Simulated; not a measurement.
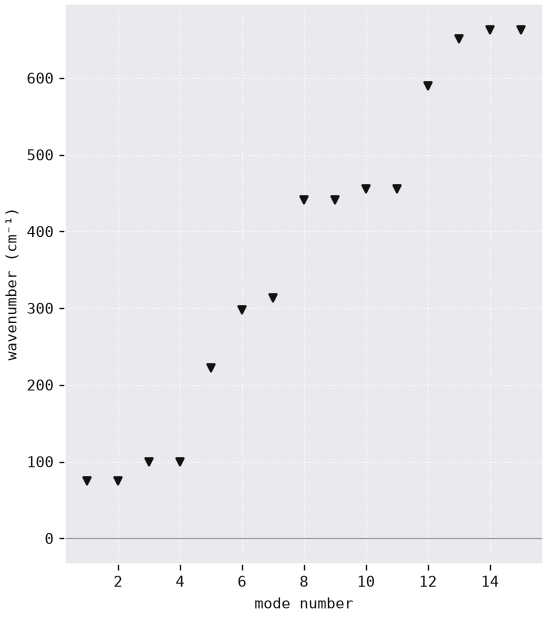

The plot gives the computed zone-centre optical phonon frequencies (the three acoustic modes are left out) for HfO₂, space group P4_2/nmc (No. 137).

Starting cell:
```yaml
crystal:
  lattice:
    - [3.58047, 0.00000, 0.00000]
    - [0.00000, 3.58047, 0.00000]
    - [0.00000, 0.00000, 5.19131]
  atoms:
    - { symbol: Hf, position: [0.50000, 0.50000, 0.50000] }
    - { symbol: Hf, position: [0.00000, 0.00000, 0.00000] }
    - { symbol: O, position: [0.00000, 0.50000, 0.69929] }
    - { symbol: O, position: [0.50000, 0.00000, 0.80071] }
    - { symbol: O, position: [0.50000, 0.00000, 0.30071] }
    - { symbol: O, position: [0.00000, 0.50000, 0.19929] }
```

Computed with an electronic-structure code: harmonic phonon frequencies at the zone centre with atoms at rest in the given cell, without the long-range term of polar modes, the three translations left out, imaginary frequencies are negative; plane waves with PAW datasets, Γ-centred k mesh. Level: PBE, no spin polarisation.

- wave cutoff: 420 eV
- k mesh: 6×6×6
- occupations: fixed
- pressure: 5 GPa
- phonon method: linear response

**What do the frequencies say about stability?**

No frequency is imaginary, so the structure is stable to these displacements (zone-boundary modes weren't tested here).

**What is the highest frequency?**

The highest mode lies at 662.9 cm⁻¹ (without the field of polar modes).

**List the optical modes with their degeneracies.**

74.1 (×2), 99.9 (×2), 222.3, 297.7, 313.6, 441.5 (×2), 455.2 (×2), 589.9, 651.3, 662.9 (×2) cm⁻¹.

Cost: the PBE phonon run behind this needed 11 min on one thread of AMD EPYC 7R43 (Zen 3), with a peak memory of 1.6 GiB. The command was `dft run input.yaml --threads 1 --pin off --max-ram 3072MiB --backend cpu --events-out ev --progress --plain --runs-dir out`. The host was shared, and the program was a development build.
